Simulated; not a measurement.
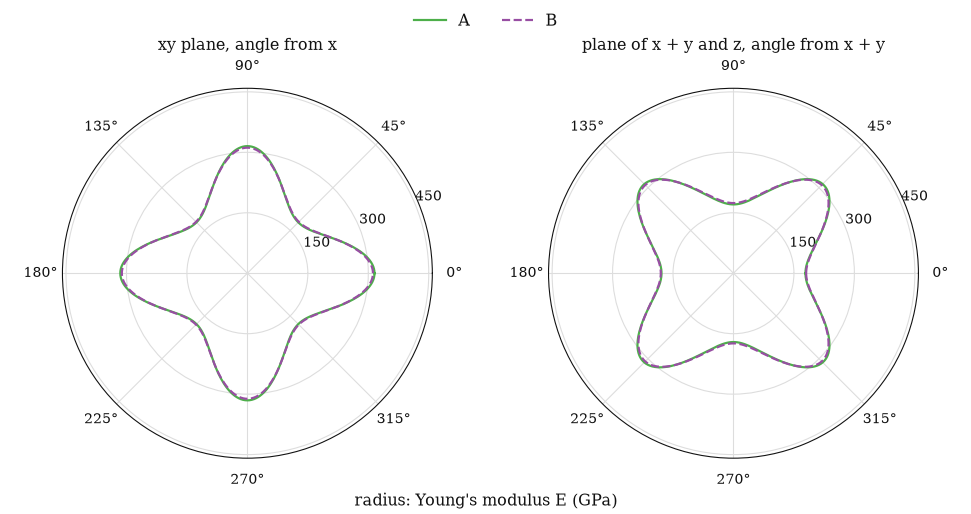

The figure compares two calculations of the directional Young's modulus. The first is for AlGaN₂, space group P-4m2 (No. 115).

Starting cell:
```yaml
crystal:
  lattice:
    - [3.07896, 0.00000, 0.00000]
    - [0.00000, 3.07896, 0.00000]
    - [0.00000, 0.00000, 4.32957]
  atoms:
    - { symbol: Al, position: [0.50000, 0.50000, 0.50000] }
    - { symbol: Ga, position: [0.00000, 0.00000, 0.00000] }
    - { symbol: N, position: [0.50000, 0.00000, 0.73991] }
    - { symbol: N, position: [0.00000, 0.50000, 0.26009] }
```

Computed with an electronic-structure code: elastic stress-strain coefficients at zero temperature from small strains of the given cell, Voigt order xx yy zz yz xz xy, Cartesian axes of the cell vectors; plane waves with PAW datasets, Γ-centred k mesh. Level: LDA, no spin polarisation.

- wave cutoff: 420 eV
- k mesh: 8×8×6
- occupations: fixed
- ions: relaxed
- strain amplitude: 0.002

In the second, the cell is expanded by 2.2 % in volume, to 10.49 Å³/atom, with its shape relaxed.

> Which of A and B is the second calculation, and what did the change do?

B. The bulk modulus falls from 238.5 to 218.6 GPa (−8.3 %), the shear modulus hardly changes (117.5 and 117.4 GPa), the least Young's modulus over all directions rises from 170.7 to 174.0 GPa (+1.9 %) and the largest falls from 424.9 to 412.0 GPa (−3.0 %). The shift of the bulk modulus amounts to a pressure derivative K′ = −d ln K/d ln V of 3.98.

Of two timed runs behind this (LDA elastic-constant; inputs of 4 atoms), the shorter took 4 min of wall time and the longer 4.3 min, on one thread of Intel Xeon Platinum 8488C (Sapphire Rapids). Launch command: `dft run input.yaml --threads 1 --pin off --max-ram 3072MiB --backend cpu --events-out ev --progress --plain --runs-dir out`. The hosts were shared, so the times are rough. The program was a development build.
